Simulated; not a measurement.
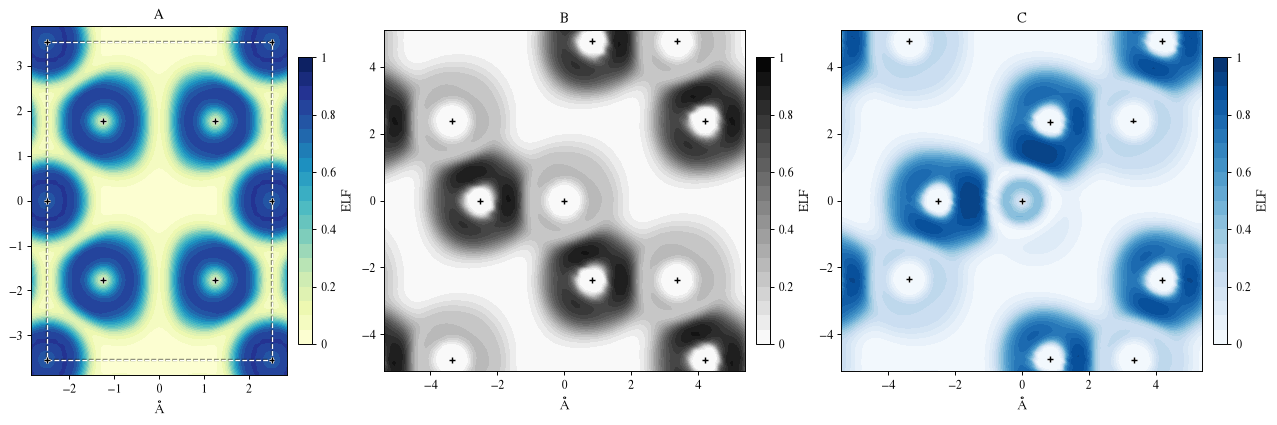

The ELF of 3 systems, each on a plane through atoms (crosses mark nuclei in the plane).

Theory: DFT LDA, scalar-relativistic, plane waves, PAW.

System 1: MgIn$_{15}$P$_{16}$ (cell charge −1, with a compensating background) (cell with a defect), the (011̄) plane of the calculation cell. 

System 2: InP, the (100) plane of the calculation cell. Space group F-43m; a cell that goes back to a database of computed crystals (as listed there, or changed since), not necessarily the ambient phase.

System 3: HfO$_{2}$, the (110) plane of the conventional cell. Space group Fm-3m.

```
Hf O
1.0
     5.00108    0.00000    0.00000
     0.00000    5.00108    0.00000
     0.00000    0.00000    5.00108
Hf O
4 8
Cartesian
  0.0000 0.0000 0.0000
  2.5005 2.5005 0.0000
  2.5005 0.0000 2.5005
  0.0000 2.5005 2.5005
  1.2503 1.2503 1.2503
  3.7508 3.7508 1.2503
  3.7508 1.2503 3.7508
  1.2503 3.7508 3.7508
  3.7508 1.2503 1.2503
  1.2503 3.7508 1.2503
  1.2503 1.2503 3.7508
  3.7508 3.7508 3.7508
```

Which map belongs to which system?

Panel A is system 3, HfO$_{2}$: the plane holds Hf and O. Hf–O (2.17 Å): the ELF peaks at about 0.85 in the valence shell of O, 0.6 Å from its nucleus, and drops to about 0.15 between the two atoms: no localised pair shows between them. Panel B is system 2, InP: the plane holds In and P. In–P (2.52 Å): the ELF peaks at about 0.90 in the valence shell of P, 0.9 Å from its nucleus, and is about 0.55 at the midpoint. Panel C is system 1, MgIn$_{15}$P$_{16}$: the plane holds Mg, In and P. Mg–P (2.49 Å): the ELF peaks at about 0.95 in the valence shell of P, 1.0 Å from its nucleus, and is about 0.90 at the midpoint.

Wall time of the runs: LDA cell relaxation (3 atoms), 5.8 s on one thread of Arm Neoverse N1; LDA single point (32 atoms), 12 s on 4 threads of Arm Neoverse V2; LDA relaxation (32 atoms), 90 s on 4 threads of Arm Neoverse V2. Launch command of the longest: `dft run input.yaml --threads 4 --pin off --max-ram 8192MiB --backend cpu --events-out ev --progress --plain --runs-dir out`. This isn't a like-for-like benchmark. The hosts were shared, and the program was a development build.
